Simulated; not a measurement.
Take the following structure.

```
CELL_PARAMETERS angstrom
3.67431 0.00000 0.00000
-1.83715 3.18204 0.00000
0.00000 0.00000 6.22883
ATOMIC_POSITIONS crystal
Sn 0.00000 0.00000 0.00000
S 0.33333 0.66667 0.23465
S 0.66667 0.33333 0.76535
```

### Give a crystallographic description of this input.

The solid is SnS₂. It takes space group P-3m1 (No. 164) on a primitive hexagonal lattice. The arrangement is known as cadmium iodide (CdI₂, 1T) type. In the cell are 1 Sn, 2 S, which makes 1 formula unit. The polyhedra are SnS6 octahedra; they share edges. Sn is linked to six S in an octahedral arrangement at 2.58 Å. S is linked to three Sn in a trigonal pyramidal arrangement at 2.58 Å. The contacts within bonding distance build SnS2 layers parallel to (001).

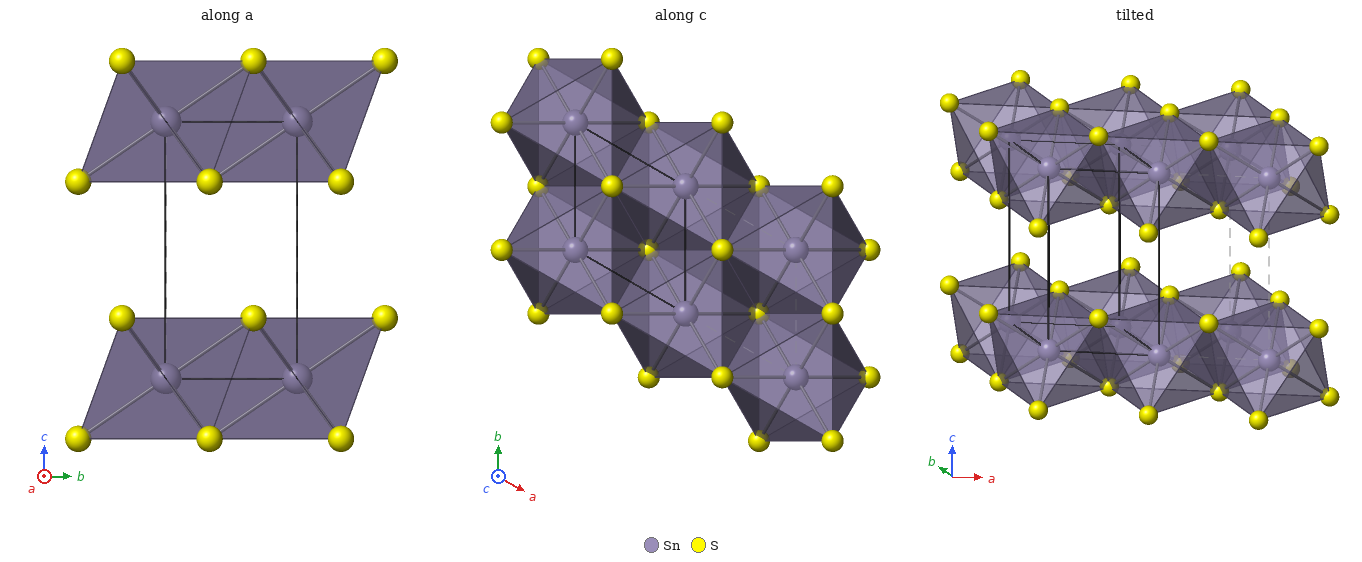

View along the a axis, along the c axis and slightly off an axis, drawn as a polyhedral model. A block of 2×1×1 cells is shown, with one conventional unit cell in solid outline. Some atoms of the next cells are drawn as well.

The cell started as a structure listed in the Materials Project. Earlier steps of the study may have refined or changed the cell and positions. The program was used for an electronic-structure calculation on it.

A run of the r2SCAN single point behind this (3 atoms in its input) took 2.3 s of wall time on one thread of Intel Xeon 6975P-C (Granite Rapids), with a peak memory of 0.53 GiB. Command: `dft run input.yaml --threads 1 --pin off --max-ram 2560MiB --backend cpu --events-out ev --progress --plain --runs-dir out`. The host was shared, and the program was a development build.
